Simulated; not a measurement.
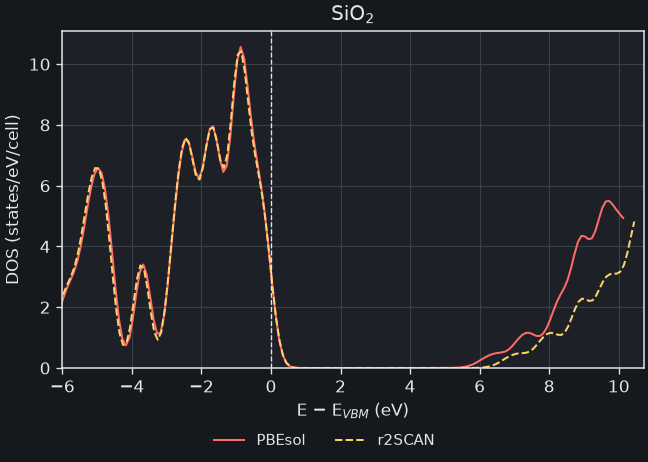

Total densities of states of SiO₂, space group R32 (No. 155), 9 atoms in the primitive cell (a = 7.951 Å, c = 7.850 Å (hexagonal axes)), by two methods on the same cell. The DOS curves are built from the levels of the k mesh with Gaussians 0.55 eV wide, which also blur the band edges; ripples of that width can come from the mesh. Each is counted from its own valence-band top.

Question: How do the methods compare?

Answer: PBEsol gives a gap of 5.72 eV and r2SCAN gives a gap of 6.36 eV.

Settings. PBEsol: built-in PAW, no spin polarisation, no spin-orbit coupling, 5×5×5 k mesh, 420 eV cutoff, Fermi-Dirac smearing of 0.05 eV. r2SCAN: built-in PAW, no spin polarisation, no spin-orbit coupling, 5×5×5 k mesh, 500 eV cutoff, Fermi-Dirac smearing of 0.05 eV.

Gaps are the smallest over all k points computed. The PAW data sets were made with another functional. LDA, GGA and most meta-GGA functionals understate gaps. The usual form of SiO2 is α-quartz.

Wall times with 9 atoms in the input: PBEsol band structure, 22 s; r2SCAN band structure, 27 s. They ran on 4 threads of Arm Neoverse V1. The times give a sense of scale, and aren't a controlled comparison. The hosts were shared, so the times are rough. The program was a development build.
